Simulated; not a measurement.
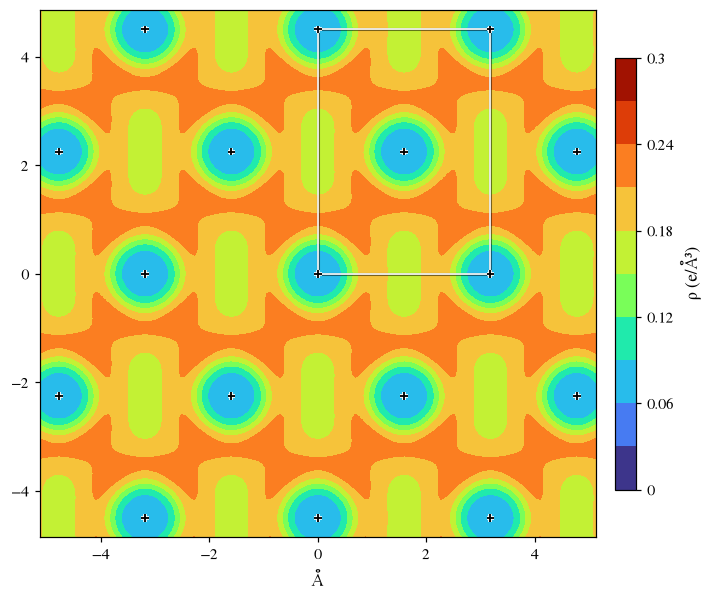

The valence electron density on a plane through atoms (crosses mark nuclei in the plane).

Level of theory: DFT PBEsol, scalar-relativistic, plane waves, PAW.

Candidates:
A. TiAl, a = 2.78 Å, b = 2.78 Å, c = 4.75 Å, α = 90.00°, β = 90.00°, γ = 120.00°. Space group P-6m2; a structure from a database of computed crystals, not necessarily the ambient phase; changed on purpose from its base cell (strain -0.030 along x and y, +0.015 along z, atoms carried along); computed without spin polarisation.
B. Al, a = 3.18 Å, b = 3.18 Å, c = 3.18 Å, α = 90.00°, β = 90.00°, γ = 90.00°. Space group Im-3m; a cell that goes back to a database of computed crystals (as listed there, or changed since), not necessarily the ambient phase; computed pressure about 2 GPa in this cell; computed without spin polarisation.
C. ZrPbO$_{3}$, a = 4.14 Å, b = 4.14 Å, c = 4.14 Å, α = 90.00°, β = 90.00°, γ = 90.00°. Space group P4mm; a cell that goes back to a database of computed crystals (as listed there, or changed since), not necessarily the ambient phase; not relaxed (largest force 0.8 eV/Å).

**Which candidate gave the map?**

Candidate B: Al on the (011) plane of the conventional cell, which holds Al. Al–Al (2.76 Å): the density is about 0.22 e/Å³ at the midpoint.

Timing: 3 timed runs behind this (PBEsol single point) needed 2.9 to 19 s of wall time each, on 1 to 2 threads of Intel Xeon at 2.5 GHz (Skylake/Cascade Lake) or Intel Xeon at 2.7 GHz. Launch command of the longest: `dft run input.yaml --threads 1 --pin off --max-ram 2560MiB --backend cpu --events-out ev --progress --plain --runs-dir out`. The hosts were shared with other jobs. The program was a development build.
